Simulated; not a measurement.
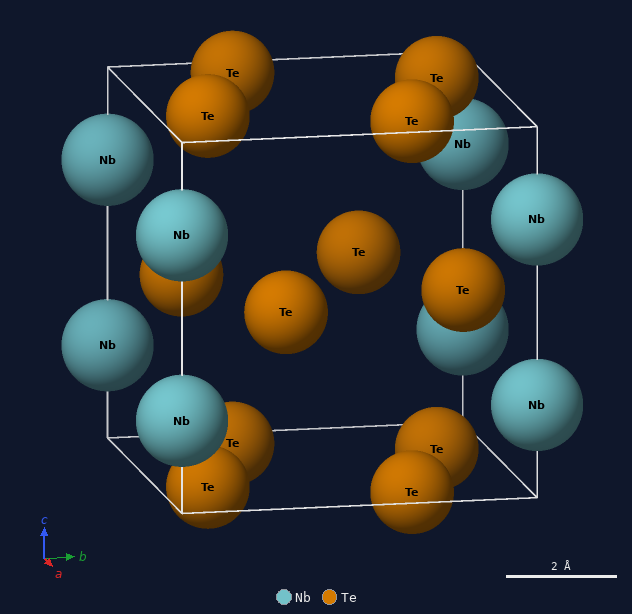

Structure drawing (spheres-only), viewed slightly off an axis. The frame is the conventional unit cell; atoms at its boundary are shown with their periodic copies.

NbTe₄, space group P4/mcc (No. 124), a = 6.623 Å, b = 6.623 Å, c = 6.930 Å, α = 90.00°, β = 90.00°, γ = 90.00°. Provenance: a structure as deposited in the Crystallography Open Database. Earlier steps of the study, as a rule a relaxation of our own, may have changed the cell and positions, so they can lie some per cent off the listed ones. The program was used for an electronic-structure calculation on it.

This one geometry was computed with an electronic-structure code (DFT, plane waves, PAW) at three levels of theory: r2SCAN, LDA and PBE.

Q: Which level gives the highest pressure at this volume, and what does that say about its equilibrium volume?

A: Highest: r2SCAN (-0.4 GPa) and PBE (0.0 GPa), which points to the largest equilibrium volume. Lowest, with the smallest volume: LDA (-4.2 GPa). Levels within 0.5 GPa of each other can't be told apart.

Q: How does the band gap change with the level of theory?

A: All levels give a metal.

Q: Collect the results in a table.

A:
| level | cutoff (eV) | k-mesh of the run's cell | gap (eV) | pressure (GPa) |
| --- | --- | --- | --- | --- |
| r2SCAN | 500 | 6×6×6 | metal | -0.4 |
| LDA | 420 | 6×6×6 | metal | -4.2 |
| PBE | 420 | 6×6×6 | metal | 0.0 |

Gaps are taken on the k-mesh or band path of each run.

Wall-clock times with 10 atoms in the input: PBE single point, 9.7 min; LDA single point, 11 min; r2SCAN single point, 17 min. They ran on one thread of Intel Xeon at 2.5 GHz (Skylake/Cascade Lake). Launch command: `dft run input.yaml --threads 1 --pin off --max-ram 2560MiB --backend cpu --events-out ev --progress --plain --runs-dir out`. This isn't a like-for-like benchmark. The hosts were shared, and the program was a development build.
